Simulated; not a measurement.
## NbB₂: 5 runs along one coordinate

System: NbB₂ (P6/mmm, 3 atoms in the cell).
Method: Kohn-Sham DFT of a periodic cell, PBE, built-in PAW, no spin polarisation.

The 5 runs differ only in the geometry, by an even scaling of the cell at fixed fractional positions. The structure derives from an entry of the Crystallography Open Database.

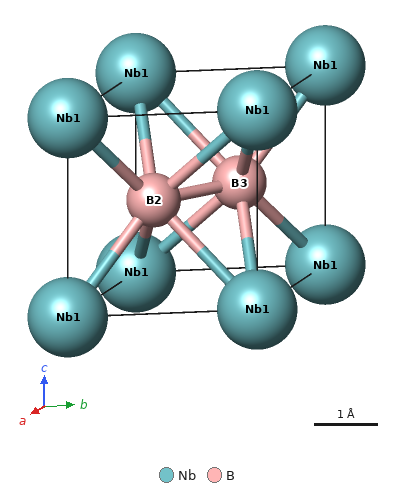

Figure 1. The structure of run 3 (ball-and-stick view of the cell of the calculation, seen slightly off an axis; atoms are numbered from 1 in the order of the input).

### Input of run 3
```yaml
crystal:
  lattice:
    - [3.086, 0.0, 0.0]
    - [-1.543, 2.6725543961, 0.0]
    - [0.0, 0.0, 3.306]
  atoms:
    - { symbol: Nb, position: [0.0, 0.0, 0.0] }
    - { symbol: B, position: [0.6666666667, 0.3333333333, 0.5] }
    - { symbol: B, position: [0.3333333333, 0.6666666667, 0.5] }
hamiltonian:
  xc: pbe
  pseudopotentials: { kind: paw }
kpoints:
  mp_grid: { grid: [10, 10, 8] }
scf:
  occupations: { method: fermi_dirac, width: 0.05 }
output:
  forces: true
  stress: true
  eigenvalues: true
```

Command:
```bash
dft run input.yaml --threads 2 --pin off --max-ram 5120MiB --backend cpu --events-out ev --progress --plain --runs-dir out
```

Run 4 differs from it as follows:
```diff
-    - [3.086, 0.0, 0.0]
-    - [-1.543, 2.6725543961, 0.0]
-    - [0.0, 0.0, 3.306]
+    - [3.1064376817, 0.0, 0.0]
+    - [-1.5532188409, 2.6902539476, 0.0]
+    - [0.0, 0.0, 3.3278946778]
```

### Results, with one run withheld

```csv
run,volume per atom (Å³),"free energy per atom, from the lowest run given (meV)",pressure (GPa)
1,8.543,57.00,28.21
2,8.907,10.89,12.94
3,9.089,0.00,6.36
4,9.271,?,?
5,9.634,7.39,−9.91
```

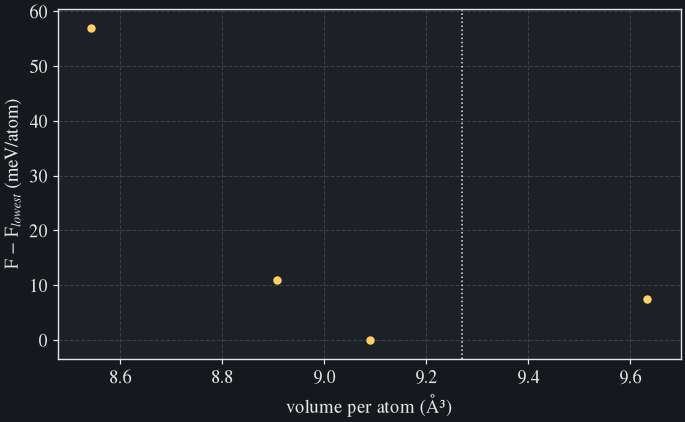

Figure 2. Free energy per atom of the runs given; the dotted line marks run 4.

Estimate the energy of run 4 from the others.

A quadratic polynomial in V^(−2/3) (the Birch–Murnaghan form), fitted to the 4 runs given, misses them by at most 0.01 meV per atom. With x = V^(−2/3) − 0.23062 Å⁻², it reads F = 2.7558 + 3088.3 x + 3.6532e+05 x² (meV per atom). At run 4 it gives −3.76 meV per atom, and the run itself gives −3.78. The slope of the fit gives a pressure −dF/dV of 0.38 GPa there, and the run prints 0.40 GPa. The fit has its minimum at 9.283 Å³ per atom, where V d²F/dV² gives 287 GPa. Cell shape and fractional positions are held, so this is the stiffness under even scaling; the relaxed bulk modulus wasn't computed.

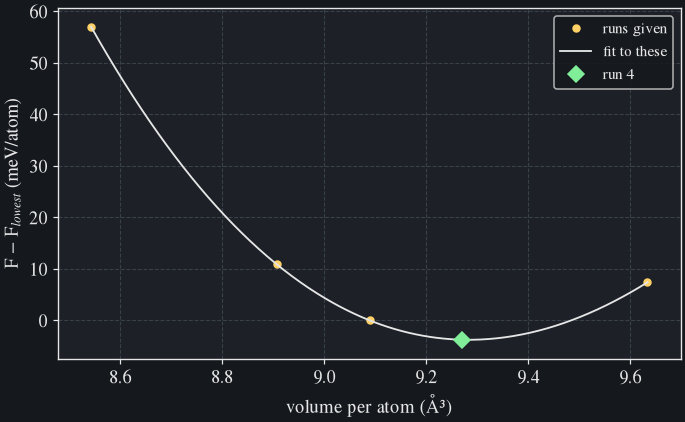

Figure 3. The fit and the withheld run.

### Output, shortened to warnings, some set-up lines, iterations and results (run 4)
```
Basis set: ecut = 420 eV, 551 PW (Γ), exchange–correlation on 48×48×48 points (8 copies of the dense FFT grid, shifted against one another)
Symmetry: 24 space group operations
k-points: 70 of 800
Initial density: superposition of atomic densities (neutral atoms: chi_scale 0, normalization atom), corrected by the library's trained network
[...]
SCF iter   1: F=—  HF=-4866.308750 eV  |F-HF|=—  |Δ(HF+E_count)|=         —  Δρ=1.32e-3  dr2=1.45e-4  ethr=1.77e-3  ⟨swp⟩=5.7  Hψ=5258  notcnv=0
SCF iter   2: F=—  HF=-4866.308662 eV  |F-HF|=—  |Δ(HF+E_count)|=   8.80e-5  Δρ=7.64e-4  dr2=6.18e-5  ethr=7.63e-7  ⟨swp⟩=2.2  Hψ=1978  notcnv=0
SCF iter   3: F=—  HF=-4866.308699 eV  |F-HF|=—  |Δ(HF+E_count)|=   3.74e-5  Δρ=2.18e-4  dr2=9.40e-6  ethr=3.25e-7  ⟨swp⟩=2.0  Hψ=1526  notcnv=0
SCF iter   4: F=—  HF=-4866.308696 eV  |F-HF|=—  |Δ(HF+E_count)|=   3.69e-6  Δρ=7.38e-5  dr2=7.72e-7  ethr=4.95e-8  ⟨swp⟩=2.6  Hψ=1612  notcnv=0
SCF iter   5: F=-4866.308695 eV  HF=-4866.308695 eV  |F-HF|=1.04e-8  |Δ(HF+E_count)|=   2.00e-7  Δρ=1.04e-5  dr2=1.62e-8  ethr=4.06e-9  ⟨swp⟩=2.0  Hψ=1627  notcnv=0
SCF iter   6: F=-4866.308695 eV  HF=-4866.308695 eV  |F-HF|=1.18e-9  |Δ(HF+E_count)|=   3.34e-9  Δρ=3.53e-6  dr2=1.78e-9  ethr=8.53e-11  ⟨swp⟩=2.2  Hψ=3228  notcnv=0
SCF 1 converged in 6 iterations: F = -4866.308695 eV  dr2 = 1.78e-9
SCF converged after 6 iterations
Free energy (F): -4866.308695 eV
Harris-Foulkes:  -4866.308695 eV  (|F-HF|=1.18e-9)
Internal energy: -4866.298652 eV  (E = F + TS)
E sigma→0 (E₀):  -4866.303674 eV
Entropy (-TS):   -0.010043 eV (-3.348 meV/atom)
Fermi energy:    18.333002 eV
--- Per-component energies (eV) ---
  E_band       = -20.919463
  E_kinetic    = 497.130694
  E_local      = -710.673287  (includes V_loc(G=0)·N_el)
  E_nonlocal   = 140.479990
  E_hartree    = 228.736497
  E_xc         = -242.535458
  E_vxc        = -292.976224  (∫ρ·V_xc dr)
  E_paw        = -3230.290623  (= ΣΔE_a)
  E_vpaw       = -112.353085  (= ΣTr[D̂ρ^β])
  E_aug_tail   = 0.000003  (compensation charges beyond the density's cutoff)
  E_ewald      = -1549.146468
  E_smearing   = -0.010043  (= −TS)
  E_closure    = -0.000000  (closes the sum)
  Σ components = -4866.308695   (vs F -4866.308695, Δ=0.00e0)
--- Forces (eV/Å), atoms counted from 1 ---
  atom   1  Nb    -0.00000000     0.00000000     0.00000000
  atom   2  B      0.00000000    -0.00000000     0.00000000
  atom   3  B     -0.00000000     0.00000000     0.00000000
  max |Σ_I F_I| component: 1.85e-17 eV/Å
--- Stress (GPa, compression-positive) ---
        0.452916      -0.000000       0.000000
       -0.000000       0.452916       0.000000
        0.000000       0.000000       0.292486
  P = ⅓ Tr σ = 0.3994 GPa (3.994 kbar)
```
